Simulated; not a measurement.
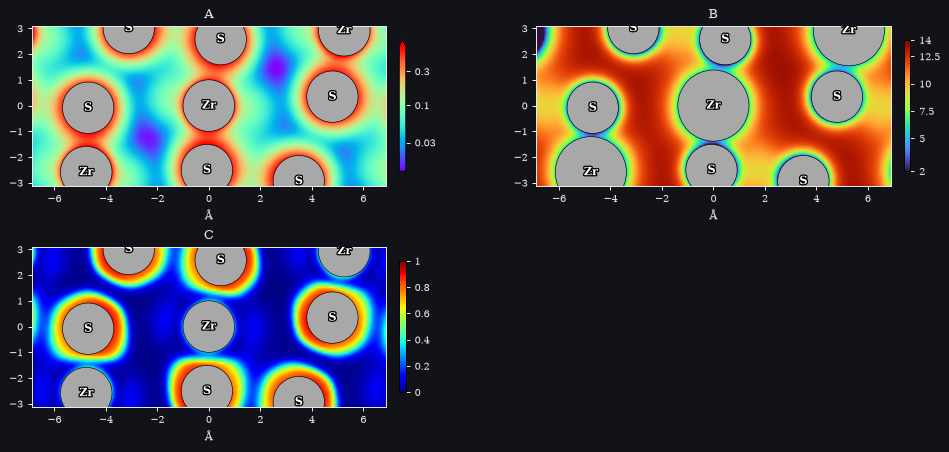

ZrS2: 3 fields on the (010) plane of the conventional cell, with unlabelled colour scales. Grey discs cover the atomic cores.

Space group C2/m; a point of a scan over the structure, not its minimum; PAW files of the earlier set (soft_1).

These are results of DFT PBE+D3(BJ), scalar-relativistic, plane waves, PAW, not measurements.

> Match the panels to the quantities (electron localisation function, electrostatic potential energy of an electron and valence pseudo-density).

Panel A: valence pseudo-density. Panel B: electrostatic potential energy of an electron (low next to the atoms, rising into the space between them). Panel C: electron localisation function. From the grid: Zr–S (2.51 Å): the density is about 0.49 e/Å³ at the midpoint; the ELF peaks at about 0.85 in the valence shell of S, 0.8 Å from its nucleus, and is about 0.40 at the midpoint.

Cost: the PBE+D3(BJ) single point behind this (6 atoms in its input) needed 43 s of wall time on 2 threads of Arm Neoverse N1, with a peak memory of 0.65 GiB. The host was shared, and the program was a development build.
